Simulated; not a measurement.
System: In7Ga7P14H (cell with a defect).

Input

```
crystal:
  lattice:
    - [6.0800048151, 1.1700974722, 6.6453272006]
    - [-4.0533365434, 4.6803898888, 6.6453272006]
    - [-2.0266682717, -5.8504873611, 6.6453272005]
  atoms:
    - { symbol: In, position: [0.5005253616, 0.5005253616, 0.5005253616] }
    - { symbol: In, position: [0.7862396473, 0.6433825044, 0.071953933] }
    - { symbol: In, position: [0.6433825044, 0.071953933, 0.7862396473] }
    - { symbol: In, position: [0.9360279179, 0.2213281334, 0.3525965869], spin: 0.091 }
    - { symbol: In, position: [0.071953933, 0.7862396473, 0.6433825044] }
    - { symbol: In, position: [0.3617194466, 0.9279245794, 0.2087348403], spin: 0.091 }
    - { symbol: In, position: [0.2159325882, 0.3595023509, 0.9414740653], spin: 0.091 }
    - { symbol: Ga, position: [0.0002193312, 0.0002193312, 0.0002193312] }
    - { symbol: Ga, position: [0.289411587, 0.1534483399, 0.5609544111], spin: 0.091 }
    - { symbol: Ga, position: [0.1513117163, 0.5590978834, 0.282507965], spin: 0.091 }
    - { symbol: Ga, position: [0.4287907598, 0.7145050455, 0.8573621884] }
    - { symbol: Ga, position: [0.5758501234, 0.2828282798, 0.1238044775], spin: 0.091 }
    - { symbol: Ga, position: [0.8573621884, 0.4287907598, 0.7145050455] }
    - { symbol: Ga, position: [0.7145050455, 0.8573621884, 0.4287907598] }
    - { symbol: P, position: [0.1304933565, 0.1242844288, 0.1193991587], spin: 0.091 }
    - { symbol: P, position: [0.4052052069, 0.262348064, 0.6909194926] }
    - { symbol: P, position: [0.262348064, 0.6909194926, 0.4052052069] }
    - { symbol: P, position: [0.5480623497, 0.8337766354, 0.9766337783] }
    - { symbol: P, position: [0.6909194926, 0.4052052069, 0.262348064] }
    - { symbol: P, position: [0.9766337783, 0.5480623497, 0.8337766354] }
    - { symbol: P, position: [0.8337766354, 0.9766337783, 0.5480623497] }
    - { symbol: P, position: [0.629763386, 0.629763386, 0.629763386] }
    - { symbol: P, position: [0.9154776718, 0.7726205289, 0.2011919575] }
    - { symbol: P, position: [0.7726205289, 0.2011919575, 0.9154776718] }
    - { symbol: P, position: [0.0593212369, 0.3548849624, 0.4907244039], spin: 0.091 }
    - { symbol: P, position: [0.2011919575, 0.9154776718, 0.7726205289] }
    - { symbol: P, position: [0.4852726874, 0.0455985297, 0.3481306931], spin: 0.091 }
    - { symbol: P, position: [0.3289172732, 0.4896066018, 0.0533054785], spin: 0.091 }
    - { symbol: H, position: [0.246644592, 0.2627106712, 0.2510980497], spin: 0.091 }
  host:
    lattice:
      - [2.0266682717, 1.1700974722, 6.6453272006]
      - [-2.0266682717, 1.1700974722, 6.6453272006]
      - [0.0, -2.3401949444, 6.6453272005]
    atoms:
      - { symbol: In, position: [0.5005253616, 0.5005253616, 0.5005253616] }
      - { symbol: Ga, position: [0.0002193312, 0.0002193312, 0.0002193312] }
      - { symbol: P, position: [0.1194909212, 0.1194909212, 0.1194909212] }
      - { symbol: P, position: [0.629763386, 0.629763386, 0.629763386] }
basis:
  ecutwfc: 420
  xc_grid: 2
kpoints:
  mp_grid: { grid: [2, 2, 2], shift: [0.5, 0.5, 0.5] }
hamiltonian:
  xc: pbe
scf:
  occupations: { method: gaussian, width: 0.01 }
output:
  forces: true
  stress: false
  eigenvalues: true
  populations: true
  charged_corrections:
    defect_position: [0.25, 0.25, 0.25]
    epsilon: [[14.5268, 0.0, 0.0], [0.0, 14.5268, 0.0], [0.0, 0.0, 14.0871]]
  write_density: true
  write_potential: true
  elf: true
  volumetric_format: npy
magnetization:
  spin_polarized: true
relax:
  adjacent_minimum: "off"
  f_tol: 0.025
  max_steps: 45
```

Run with:

```sh
dft run input.yaml --threads 4 --pin off --max-ram 10240MiB --backend cpu --events-out ev --progress --plain --runs-dir out
```

The fields are those of the run's last geometry, not of the input's.

Spin-polarised.

These are results of DFT PBE, scalar-relativistic, plane waves, PAW, not measurements.

Question: What can the converged valence pseudo-density and electron localisation function tell about the bonding?

Answer: Ga–P (2.38 Å): ρ at the midpoint is about 0.53 e/Å³; the ELF peaks at about 0.90 in the valence shell of P, 0.9 Å from its nucleus, and is about 0.75 at the midpoint.
In–P (2.58 Å): ρ at the midpoint is about 0.43 e/Å³; the ELF peaks at about 0.90 in the valence shell of P, 0.8 Å from its nucleus, and is about 0.55 at the midpoint.

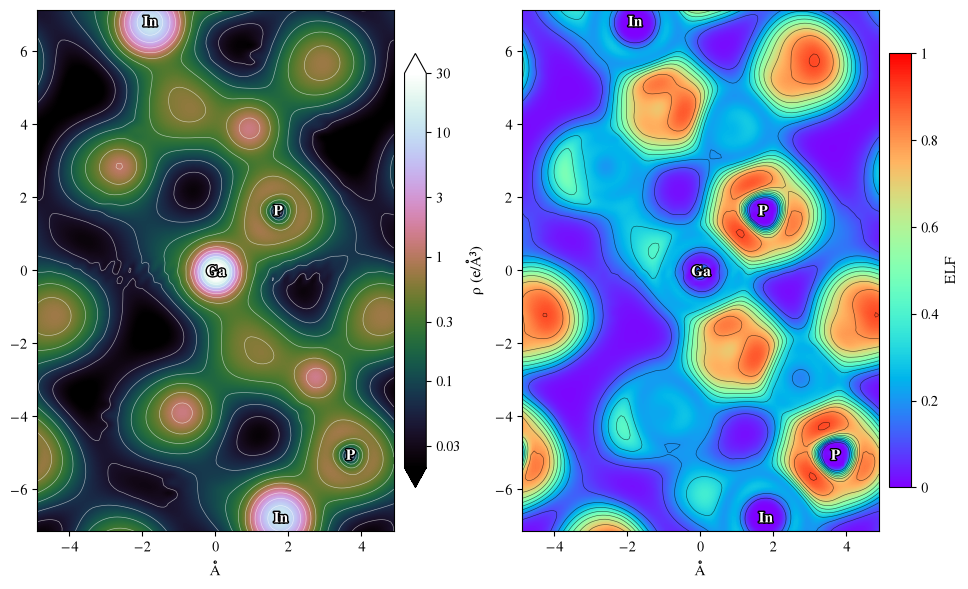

Computed valence pseudo-density and electron localisation function on the (11̄0) plane of the calculation cell, in this order. Atoms just off the plane (In, 0.8 Å away, Ga, 0.6 Å away and P, 0.7 Å away) can leave unmarked features too.

Core electrons are frozen (PAW), and the valence fields are smoothed inside the atomic spheres.

Cost: the PBE relaxation behind this (29 atoms in its input) took 10 min (wall time) on 4 threads of Arm Neoverse V2, with a peak memory of 2.4 GiB. The machine was shared, so the time is rough. The program was a development build.
